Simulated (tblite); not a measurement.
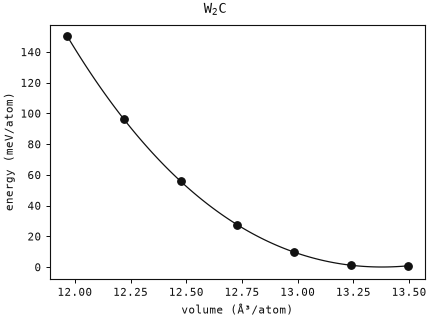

How it was computed, with tblite 0.8.0: tight-binding or semiempirical theory, no spin polarisation; energies at scaled volumes of the given cell, shape and fractions fixed, counted from the fit's minimum, third-order Birch-Murnaghan fit. Level: GFN1-xTB.

k mesh 1×1×1; occupations Fermi–Dirac; smearing width 0.05 eV; potentials the method's own minimal valence basis; program settings supercell 4,4,2.

Cell as given: a = 3.070 Å, b = 3.070 Å, c = 4.678 Å, α = 90.00°, β = 90.00°, γ = 120.00°; 3 atoms.

**Figure.** Energy against volume for W₂C, space group P-3m1 (No. 164).

A third-order Birch–Murnaghan fit gives V0 = 13.38 Å³/atom, B0 = 249 GPa and B′ = 6.0. The energy falls from 150 meV/atom at volume 11.97 Å³/atom to 1 meV/atom at 13.49 Å³/atom.

Keep in mind: gamma point supercell; shape and atomic fractions are frozen while scaling, which makes layered, chain and framework solids too stiff.

Time and hardware: 8 timed runs behind this took 6.2 to 48 s of wall time each (median 6.8 s), on one thread of Arm Neoverse V2. The hosts were shared with other jobs, which can slow a run.
